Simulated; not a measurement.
## Ag: geometry relaxation (part 1 of 3)

- system: Ag (slab, 16 atoms in the cell)
- method: DFT PBE+D3(BJ), scalar-relativistic, plane waves, PAW, no spin polarisation

The structure derives from an entry of the Crystallography Open Database. The input holds or restrains some coordinates. Figures and captions count atoms from 1; the log counts them from 0 in places.

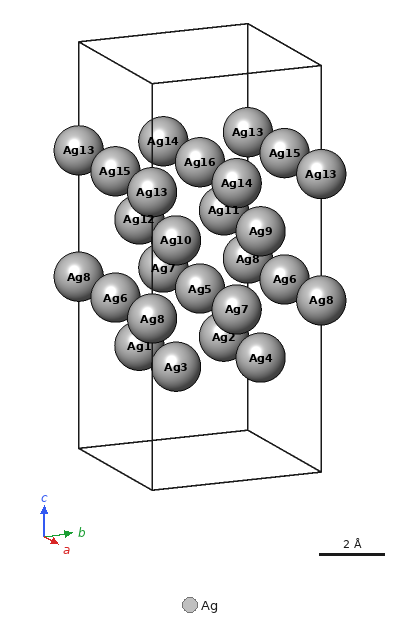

The input geometry (spheres-only view of the cell of the calculation, with the vacuum cut short, seen slightly off an axis; atoms are numbered from 1 in the order of the input). An atom can appear more than once, as a periodic image.

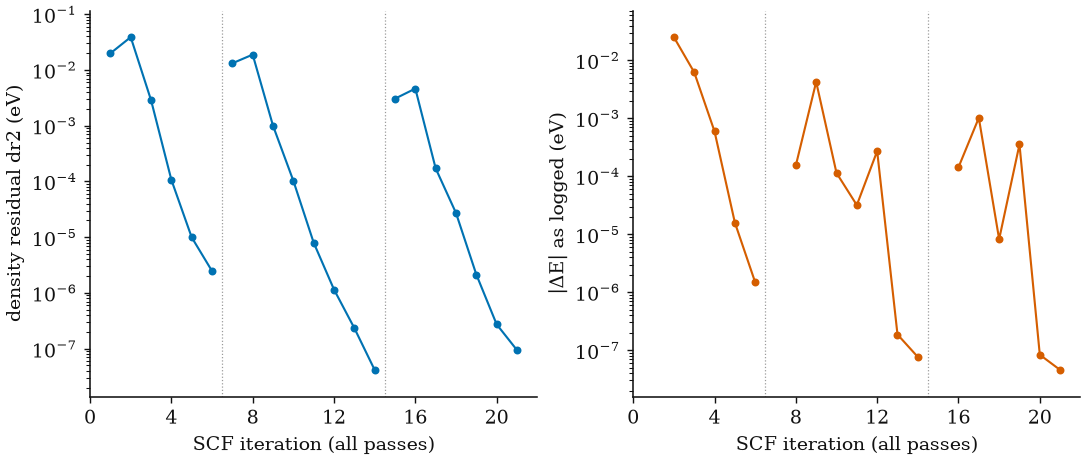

Convergence of the self-consistent field: density residual dr2 and size of the energy change against the SCF iteration. The dotted lines part the SCF passes of the relaxation: geometry steps, rejected trials and re-solves on a re-selected basis. The passes take 6, 8 and 7 iterations.

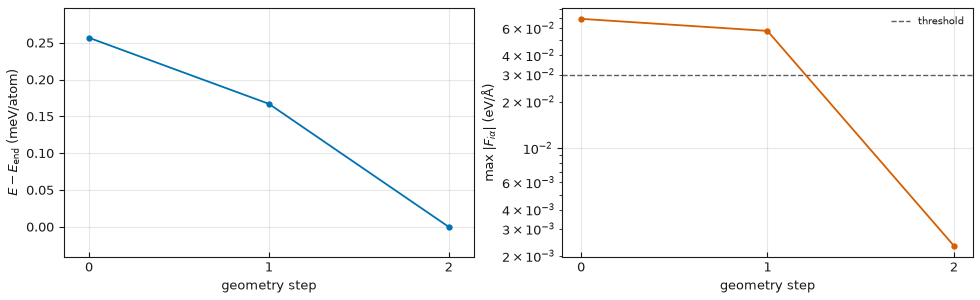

Progress of the restrained relaxation, step by step (the first geometry is step 0 here and step 1 in the log).

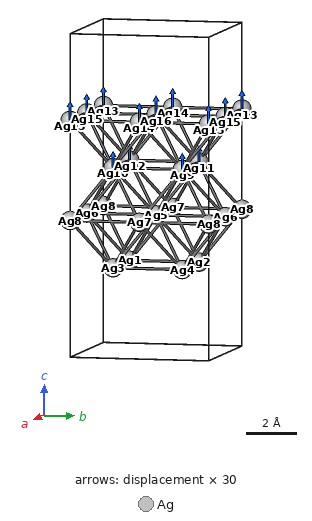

The starting structure with the displacements as blue arrows, magnified 30 times (ball-and-stick view of the cell of the calculation, with the vacuum cut short, seen slightly off an axis). After 2 geometry steps the energy has fallen by 0.3 meV per atom. The largest force component goes from 0.069 to 0.0023 eV/Å. The largest moves, 0.026 Å, are those of Ag13, Ag14, Ag15 and Ag16. The lattice vectors keep their values. Among the contacts that change: Ag5–Ag10 2.880 → 2.896 Å. (Atoms are counted from 1 in the order of the input.)

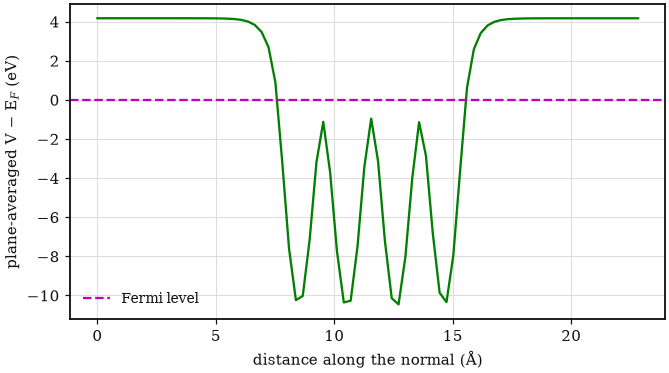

Plane average of the electrostatic potential energy of an electron across the cell, from the Fermi level. The vacuum level lies 4.17 eV above the Fermi level.

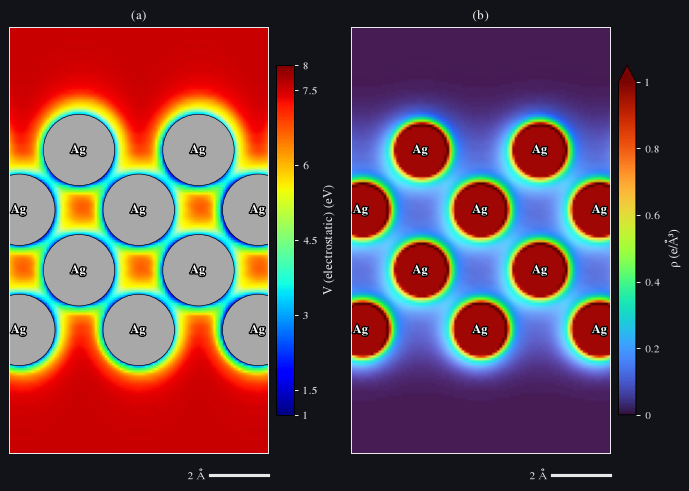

(a) electrostatic potential energy of an electron; (b) valence electron density on the (11̄0) plane of the calculation cell, a cut from vacuum to vacuum. Grey discs, where drawn, cover atomic cores. Atoms in the plane: Ag. Ag–Ag (2.88 Å): ρ at the midpoint is about 0.22 e/Å³. The density dies away to nearly zero in the vacuum. The fields are those of the smooth PAW valence density.

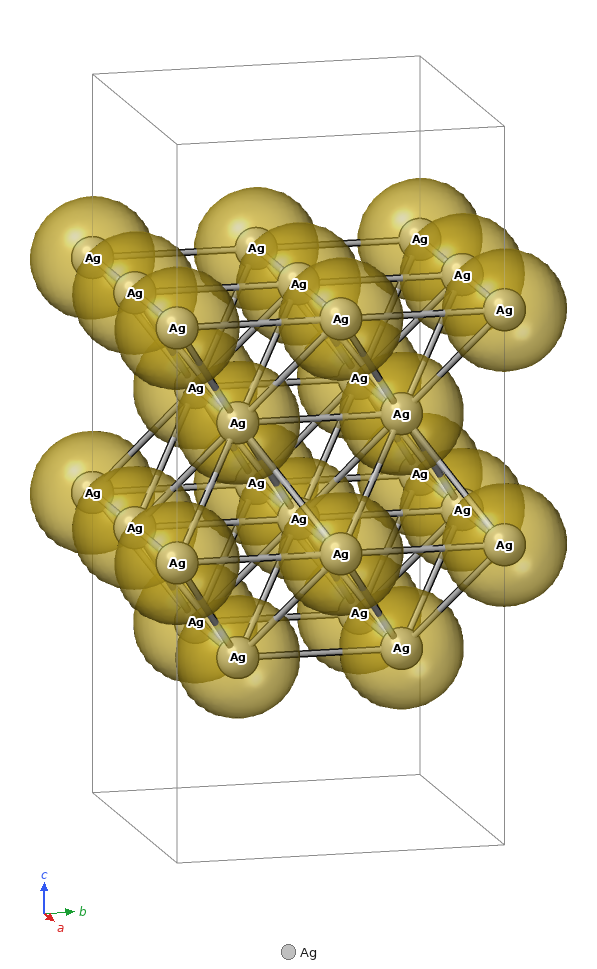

Isosurface of the valence pseudo-density at 0.5 e/Å³ (yellow), seen slightly off an axis. Sticks mark near contacts. At this value the density breaks into separate islands; it holds about 85 % of the electrons treated as valence (semicore included). It is pinched off along the Ag–Ag (2.88 Å) contacts. On the grid the lowest density along these lines, outside the cores, is 0.21 e/Å³ (Ag–Ag, 2.88 Å).

The input that produced these results follows, with the program's output.

Input
```yaml
crystal:
  lattice:
    - [5.7606259194, 0.0, 0.0]
    - [0.0, 5.7606259194, 0.0]
    - [0.0, 0.0, 23.1100664772]
  atoms:
    - { symbol: Ag, position: [0.25, 0.25, 0.3678050865] }
    - { symbol: Ag, position: [0.25, 0.75, 0.3678050865] }
    - { symbol: Ag, position: [0.75, 0.25, 0.3678050865] }
    - { symbol: Ag, position: [0.75, 0.75, 0.3678050865] }
    - { symbol: Ag, position: [0.5, 0.5, 0.4559350288] }
    - { symbol: Ag, position: [0.5, 0.0, 0.4559350288] }
    - { symbol: Ag, position: [0.0, 0.5, 0.4559350288] }
    - { symbol: Ag, position: [0.0, 0.0, 0.4559350288] }
    - { symbol: Ag, position: [0.75, 0.75, 0.5440649712] }
    - { symbol: Ag, position: [0.75, 0.25, 0.5440649712] }
    - { symbol: Ag, position: [0.25, 0.75, 0.5440649712] }
    - { symbol: Ag, position: [0.25, 0.25, 0.5440649712] }
    - { symbol: Ag, position: [0.0, 0.0, 0.6321949135] }
    - { symbol: Ag, position: [0.0, 0.5, 0.6321949135] }
    - { symbol: Ag, position: [0.5, 0.0, 0.6321949135] }
    - { symbol: Ag, position: [0.5, 0.5, 0.6321949135] }
basis:
  ecutwfc: 420
kpoints:
  mp_grid: { grid: [5, 5, 1] }
hamiltonian:
  xc: pbe
  dispersion: d3bj
scf:
  occupations: { method: gaussian, width: 0.1 }
output:
  forces: true
  eigenvalues: true
  write_density: true
  write_potential: true
  elf: true
  volumetric_format: npy
relax:
  adjacent_minimum: "off"
  f_tol: 0.03
  max_steps: 70
  constraints: [{ sites: [0, 1, 2, 3, 4, 5, 6, 7] }]
efield:
  axis: 3
  dipole_correction: true
```

Launched with:
```bash
dft run input.yaml --threads 8 --pin off --max-ram 22528MiB --backend cpu --events-out ev --progress --plain --runs-dir out
```

Log
```
Engine: dft, x86_64-unknown-linux-gnu
Pseudopotentials: kind: paw
Pseudopotential: Ag, paw, valence charge 19, recommended cutoff 420 eV (normal), Ag.paw
Functional definition: PBE
  parameter kappa = 0.804
  parameter beta = 0.06672455060314922
  exchange = pbe_x(kappa = kappa, mu = beta*pi^2/3)
  correlation = pbe_c(beta = beta)
Crystal: 16 atoms, lattice volume = 766.903 Å³
Basis set: ecut = 420 eV, 15065 PW (Γ), exchange–correlation on 80×80×320 points (8 copies of the dense FFT grid, shifted against one another)
Bands: 183, of which v1, the nominal top of the filled ones, is band 152 counted from 1 (151 counted from 0)
Symmetry: 32 space group operations
k-points: 6 of 25
Non-local potential: Ag, projectors of the file, l = 0: 3, l = 1: 2, l = 2: 2, l = 3: 1
PAW form: soft (Blöchl's): semilocal exchange-correlation on the pseudo side does not see the compensation charge
PAW one-centre angular grid: Ag, 590 points (default); XC on 64 Gauss nodes
Initial density: superposition of atomic densities (neutral atoms: chi_scale 0, normalization atom), corrected by the library's trained network
Initial wavefunctions: pseudopotential atomic-orbital guess
Functional: x = pbe(κ = 0.804, μ = 0.2195149727645171), c = pbe(β = 0.06672455060314922)
SCF iter   1: F=—  HF=-121452.162822 eV  |F-HF|=—  |Δ(HF+E_count)|=         —  Δρ=1.03e-3  dr2=1.99e-2  ethr=1.77e-3  p=-0.000 e·Å  D=-2.44e-14 V/Å  ΔV_dip=0.00 eV  dr2_dipole=2.13e-8  V_vac-E_F(+/−)=4.10/4.10 eV  ⟨swp⟩=6.3  Hψ=4312  notcnv=0  defer=34
efield: sawtooth ramp at fractional position 0.9500 (placed from the atoms, in the widest stretch of the axis that holds none; the zero of the levels goes with the place), width 0.1000; the density the first Hamiltonian is built on has a dipole p = -0.000 e·Å; the dipole correction subtracts the counter field D = -2.44e-14 V/Å, which shifts the + side's vacuum level by +0.00 eV against the − side's; the planar-averaged density in the ramp window peaks in size at 5.4e-6 e/Å³
preconditioner: auto → LDOS  [metal: Δε(μ)=0.075 eV  Ē_g=8.959 eV  σ=0.100 eV  W_gap=0.40  n_scr=156 (ndim 8)  ℏωp=17.8 eV  f_vac=0.595  D(μ)=3.35/eV (n_scr^D=6)  β→1.0]
SCF iter   2: F=—  HF=-121452.188002 eV  |F-HF|=—  |Δ(HF+E_count)|=   2.52e-2  Δρ=1.41e-3  dr2=3.89e-2  ethr=6.53e-6  p=0.000 e·Å  D=4.57e-6 V/Å  ΔV_dip=-0.00 eV  dr2_dipole=3.09e-8  V_vac-E_F(+/−)=4.16/4.16 eV  ⟨swp⟩=3.0  Hψ=2519  notcnv=0  defer=107
SCF iter   3: F=—  HF=-121452.181763 eV  |F-HF|=—  |Δ(HF+E_count)|=   6.24e-3  Δρ=4.84e-4  dr2=2.88e-3  ethr=6.53e-6  p=0.000 e·Å  D=3.43e-6 V/Å  ΔV_dip=-0.00 eV  dr2_dipole=6.42e-9  V_vac-E_F(+/−)=4.16/4.16 eV  ⟨swp⟩=2.2  Hψ=1499  notcnv=0  defer=107
SCF iter   4: F=—  HF=-121452.181167 eV  |F-HF|=—  |Δ(HF+E_count)|=   5.95e-4  Δρ=8.42e-5  dr2=1.07e-4  ethr=9.47e-7  p=0.000 e·Å  D=2.09e-6 V/Å  ΔV_dip=-0.00 eV  dr2_dipole=2.41e-12  V_vac-E_F(+/−)=4.16/4.16 eV  ⟨swp⟩=2.0  Hψ=1498  notcnv=0  defer=107
iter 5 did not close the SCF: its close was put off for the readings that it lacked (scf_convergence_deferred on its scf_iter line)
SCF iter   5: F=-121452.181149 eV  HF=-121452.181151 eV  |F-HF|=2.74e-6  |Δ(HF+E_count)|=   1.59e-5  Δρ=3.16e-5  dr2=9.94e-6  ethr=3.52e-8  p=0.000 e·Å  D=1.23e-6 V/Å  ΔV_dip=-0.00 eV  dr2_dipole=8.20e-11  V_vac-E_F(+/−)=4.16/4.16 eV  ⟨swp⟩=3.2  Hψ=1965  notcnv=0  defer=106
SCF iter   6: F=-121452.181152 eV  HF=-121452.181153 eV  |F-HF|=1.36e-6  |Δ(HF+E_count)|=   1.48e-6  Δρ=1.78e-5  dr2=2.47e-6  ethr=3.27e-9  p=0.000 e·Å  D=6.71e-7 V/Å  ΔV_dip=-0.00 eV  dr2_dipole=6.24e-12  V_vac-E_F(+/−)=4.17/4.17 eV  ⟨swp⟩=19.0  Hψ=9865  notcnv=0
SCF 1 converged in 6 iterations: F = -121452.181152 eV  dr2 = 2.47e-6
  greatest PAW one-centre occupation: 1.000 electrons in one spin orbital (limit 2), on the Ag atom at site 7 (counted from 0), in its partial waves of l = 0
relax step   1: F+E_penalty+E_count = -121452.18115161 eV  Δ(F+E_penalty+E_count) = +0.000e0 eV  max|allowed force component| = 6.895e-2 eV/Å  Δτ_max = 0.0000 Å  (6 SCF iters, dr2 threshold 2.25e-5 eV, accepted)
Initial density: handed on by an earlier stage of this run
Initial wavefunctions: those handed on with the density
iter 1 solved again at ethr=4.08e-6 eV; its pass at ethr=3.10e-3 eV (dr2=1.24e-2 eV) is discarded
SCF iter   1: F=—  HF=-121452.187110 eV  |F-HF|=—  |Δ(HF+E_count)|=         —  Δρ=1.29e-3  dr2=1.32e-2  ethr=4.08e-6  p=0.000 e·Å  D=1.05e-6 V/Å  ΔV_dip=-0.00 eV  dr2_dipole=1.11e-6  V_vac-E_F(+/−)=4.18/4.18 eV  ⟨swp⟩=3.0  Hψ=3857  notcnv=0  defer=138
efield: sawtooth ramp at fractional position 0.9500 (handed on by an earlier solve), width 0.1000; the density the first Hamiltonian is built on has a dipole p = 0.000 e·Å; the dipole correction subtracts the counter field D = 1.05e-6 V/Å, which shifts the + side's vacuum level by -0.00 eV against the − side's; the planar-averaged density in the ramp window peaks in size at 1.1e-6 e/Å³
preconditioner: auto → LDOS  [metal: Δε(μ)=0.087 eV  Ē_g=8.936 eV  σ=0.100 eV  W_gap=0.46  n_scr=156 (ndim 8)  ℏωp=17.8 eV  f_vac=0.594  D(μ)=3.26/eV (n_scr^D=6)  β→1.0]
SCF iter   2: F=—  HF=-121452.187264 eV  |F-HF|=—  |Δ(HF+E_count)|=   1.54e-4  Δρ=1.19e-3  dr2=1.89e-2  ethr=4.08e-6  p=0.003 e·Å  D=6.20e-4 V/Å  ΔV_dip=-0.01 eV  dr2_dipole=4.25e-4  V_vac-E_F(+/−)=4.16/4.17 eV  ⟨swp⟩=2.0  Hψ=1764  notcnv=0  defer=138
SCF iter   3: F=—  HF=-121452.183006 eV  |F-HF|=—  |Δ(HF+E_count)|=   4.26e-3  Δρ=2.54e-4  dr2=1.00e-3  ethr=4.08e-6  p=0.000 e·Å  D=5.65e-5 V/Å  ΔV_dip=-0.00 eV  dr2_dipole=1.81e-4  V_vac-E_F(+/−)=4.17/4.18 eV  ⟨swp⟩=2.0  Hψ=1638  notcnv=0  defer=138
SCF iter   4: F=—  HF=-121452.182891 eV  |F-HF|=—  |Δ(HF+E_count)|=   1.14e-4  Δρ=1.02e-4  dr2=1.03e-4  ethr=3.30e-7  p=0.000 e·Å  D=2.83e-5 V/Å  ΔV_dip=-0.00 eV  dr2_dipole=1.24e-6  V_vac-E_F(+/−)=4.17/4.17 eV  ⟨swp⟩=2.0  Hψ=1602  notcnv=0  defer=138
SCF iter   5: F=—  HF=-121452.182859 eV  |F-HF|=—  |Δ(HF+E_count)|=   3.18e-5  Δρ=2.37e-5  dr2=7.97e-6  ethr=3.37e-8  p=-0.000 e·Å  D=-1.59e-5 V/Å  ΔV_dip=0.00 eV  dr2_dipole=4.42e-7  V_vac-E_F(+/−)=4.17/4.17 eV  ⟨swp⟩=2.3  Hψ=1488  notcnv=0  defer=138
SCF iter   6: F=—  HF=-121452.182587 eV  |F-HF|=—  |Δ(HF+E_count)|=   2.72e-4  Δρ=7.93e-6  dr2=1.15e-6  ethr=2.62e-9  p=-0.000 e·Å  D=-3.27e-5 V/Å  ΔV_dip=0.00 eV  dr2_dipole=2.65e-7  V_vac-E_F(+/−)=4.17/4.17 eV  ⟨swp⟩=2.0  Hψ=1493  notcnv=0  defer=138
SCF iter   7: F=—  HF=-121452.182587 eV  |F-HF|=—  |Δ(HF+E_count)|=   1.86e-7  Δρ=3.70e-6  dr2=2.34e-7  ethr=3.79e-10  p=-0.000 e·Å  D=-4.91e-5 V/Å  ΔV_dip=0.00 eV  dr2_dipole=9.34e-8  V_vac-E_F(+/−)=4.17/4.17 eV  ⟨swp⟩=2.0  Hψ=1479  notcnv=0  defer=138
SCF iter   8: F=-121452.182587 eV  HF=-121452.182587 eV  |F-HF|=2.25e-8  |Δ(HF+E_count)|=   7.62e-8  Δρ=2.01e-6  dr2=4.15e-8  ethr=3.29e-11  p=-0.000 e·Å  D=-6.07e-5 V/Å  ΔV_dip=0.00 eV  dr2_dipole=1.23e-8  V_vac-E_F(+/−)=4.17/4.17 eV  ⟨swp⟩=18.0  Hψ=8402  notcnv=0
SCF 2 converged in 8 iterations: F = -121452.182587 eV  dr2 = 4.15e-8
relax step   2: F+E_penalty+E_count = -121452.18258725 eV  Δ(F+E_penalty+E_count) = -1.436e-3 eV  max|allowed force component| = 5.759e-2 eV/Å  Δτ_max = 0.0490 Å  (8 SCF iters, accepted)
SCF iter   1: F=—  HF=-121452.186479 eV  |F-HF|=—  |Δ(HF+E_count)|=         —  Δρ=6.03e-4  dr2=3.06e-3  ethr=9.38e-6  p=-0.000 e·Å  D=-6.10e-5 V/Å  ΔV_dip=0.00 eV  dr2_dipole=3.54e-5  V_vac-E_F(+/−)=4.17/4.17 eV  ⟨swp⟩=3.0  Hψ=2358  notcnv=0  defer=138
efield: sawtooth ramp at fractional position 0.9500 (handed on by an earlier solve), width 0.1000; the density the first Hamiltonian is built on has a dipole p = -0.000 e·Å; the dipole correction subtracts the counter field D = -6.10e-5 V/Å, which shifts the + side's vacuum level by +0.00 eV against the − side's; the planar-averaged density in the ramp window peaks in size at 8.0e-7 e/Å³
preconditioner: auto → LDOS  [metal: Δε(μ)=0.079 eV  Ē_g=8.944 eV  σ=0.100 eV  W_gap=0.42  n_scr=156 (ndim 8)  ℏωp=17.8 eV  f_vac=0.594  D(μ)=3.30/eV (n_scr^D=6)  β→1.0]
SCF iter   2: F=—  HF=-121452.186622 eV  |F-HF|=—  |Δ(HF+E_count)|=   1.43e-4  Δρ=5.96e-4  dr2=4.64e-3  ethr=1.01e-6  p=-0.001 e·Å  D=-2.35e-4 V/Å  ΔV_dip=0.01 eV  dr2_dipole=1.21e-6  V_vac-E_F(+/−)=4.18/4.17 eV  ⟨swp⟩=2.2  Hψ=2079  notcnv=0  defer=138
SCF iter   3: F=—  HF=-121452.185607 eV  |F-HF|=—  |Δ(HF+E_count)|=   1.02e-3  Δρ=1.26e-4  dr2=1.72e-4  ethr=1.01e-6  p=-0.000 e·Å  D=-5.16e-5 V/Å  ΔV_dip=0.00 eV  dr2_dipole=2.20e-5  V_vac-E_F(+/−)=4.17/4.17 eV  ⟨swp⟩=2.0  Hψ=1623  notcnv=0  defer=138
SCF iter   4: F=—  HF=-121452.185615 eV  |F-HF|=—  |Δ(HF+E_count)|=   8.20e-6  Δρ=5.46e-5  dr2=2.72e-5  ethr=5.66e-8  p=-0.000 e·Å  D=-5.97e-5 V/Å  ΔV_dip=0.00 eV  dr2_dipole=1.05e-6  V_vac-E_F(+/−)=4.17/4.17 eV  ⟨swp⟩=3.0  Hψ=1774  notcnv=0  defer=138
SCF iter   5: F=—  HF=-121452.185260 eV  |F-HF|=—  |Δ(HF+E_count)|=   3.55e-4  Δρ=1.19e-5  dr2=2.14e-6  ethr=8.94e-9  p=-0.000 e·Å  D=-5.84e-5 V/Å  ΔV_dip=0.00 eV  dr2_dipole=3.92e-8  V_vac-E_F(+/−)=4.17/4.17 eV  ⟨swp⟩=2.0  Hψ=1484  notcnv=0  defer=138
SCF iter   6: F=—  HF=-121452.185260 eV  |F-HF|=—  |Δ(HF+E_count)|=   8.32e-8  Δρ=4.43e-6  dr2=2.73e-7  ethr=7.04e-10  p=-0.000 e·Å  D=-5.66e-5 V/Å  ΔV_dip=0.00 eV  dr2_dipole=5.90e-8  V_vac-E_F(+/−)=4.17/4.17 eV  ⟨swp⟩=2.0  Hψ=1494  notcnv=0  defer=138
SCF iter   7: F=-121452.185260 eV  HF=-121452.185260 eV  |F-HF|=8.06e-8  |Δ(HF+E_count)|=   4.55e-8  Δρ=1.98e-6  dr2=9.43e-8  ethr=3.29e-11  p=-0.000 e·Å  D=-5.23e-5 V/Å  ΔV_dip=0.00 eV  dr2_dipole=3.70e-8  V_vac-E_F(+/−)=4.17/4.17 eV  ⟨swp⟩=17.5  Hψ=8467  notcnv=0
SCF 3 converged in 7 iterations: F = -121452.185260 eV  dr2 = 9.43e-8
```
